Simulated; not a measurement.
Consider SnO₂.

Input

```
crystal:
  lattice:
    - [4.73514617, 0.0, 0.0]
    - [0.0, 5.75091223, 0.0]
    - [0.0, 0.0, 5.24711425]
  atoms:
    - { symbol: Sn, position: [0.5, 0.66544775, 0.75] }
    - { symbol: Sn, position: [0.0, 0.83455225, 0.25] }
    - { symbol: Sn, position: [0.5, 0.33455225, 0.25] }
    - { symbol: Sn, position: [0.0, 0.16544775, 0.75] }
    - { symbol: O, position: [0.73030504, 0.60712347, 0.07860358] }
    - { symbol: O, position: [0.23030504, 0.89287653, 0.92139642] }
    - { symbol: O, position: [0.76969496, 0.89287653, 0.57860358] }
    - { symbol: O, position: [0.26969496, 0.60712347, 0.42139642] }
    - { symbol: O, position: [0.73030504, 0.39287653, 0.57860358] }
    - { symbol: O, position: [0.23030504, 0.10712347, 0.42139642] }
    - { symbol: O, position: [0.76969496, 0.10712347, 0.07860358] }
    - { symbol: O, position: [0.26969496, 0.39287653, 0.92139642] }
basis:
  ecutwfc: 420
kpoints:
  mp_grid: { grid: [6, 6, 6] }
hamiltonian:
  xc: lda
scf:
  occupations: { method: gaussian, width: 0.02 }
output:
  forces: true
  stress: true
  eigenvalues: true
  write_density: true
  write_potential: true
  elf: true
  volumetric_format: npy
relax:
  adjacent_minimum: "off"
  f_tol: 0.005
  max_steps: 80
  cell: { stress_tol: 0.05 }
```

Launched as:

```sh
dft run input.yaml --threads 4 --pin off --max-ram 12288MiB --backend cpu --events-out ev --progress --plain --runs-dir out
```

Below, planes, directions and counts refer to the conventional cell (a = 4.70 Å, b = 5.70 Å, c = 5.20 Å, α = 90.00°, β = 90.00°, γ = 90.00°).

The fields are those of the run's last geometry, not of the input's.

Space group Pbcn; a cell that goes back to a database of computed crystals (as listed there, or changed since), not necessarily the ambient phase.

All numbers below come from DFT LDA, scalar-relativistic, plane waves, PAW.

Q: What will maps of the valence pseudo-density and electron localisation function show?

A: Sn–O (2.02 Å): the density is about 0.73 e/Å³ at the midpoint; the ELF peaks at about 0.80 in the valence shell of O, 0.6 Å from its nucleus, and is about 0.25 at the midpoint (no shared electron pair shows on this line).
Sn–O (2.10 Å): the density is about 0.62 e/Å³ at the midpoint; the ELF peaks at about 0.85 in the valence shell of O, 0.6 Å from its nucleus, and is about 0.25 at the midpoint: no localised pair shows between them.

Q: Does the calculation give a band gap?

A: It is gapped, with a Kohn–Sham gap of 1.5 eV on the k-point mesh (the band edges may lie off the mesh, which would make the gap smaller).

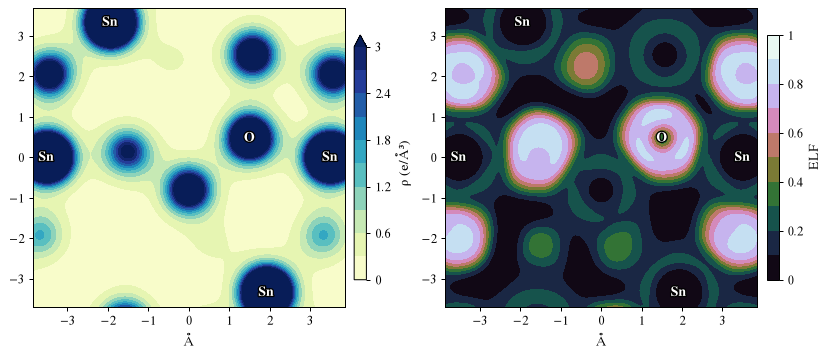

Computed valence pseudo-density and electron localisation function on the (111) plane of the conventional cell, in this order. Atoms just off the plane (Sn, 0.5 Å away and O, 0.4 Å away) can leave unmarked features too.

In a PAW calculation such maps are meaningful between the atoms, not at the nuclei.
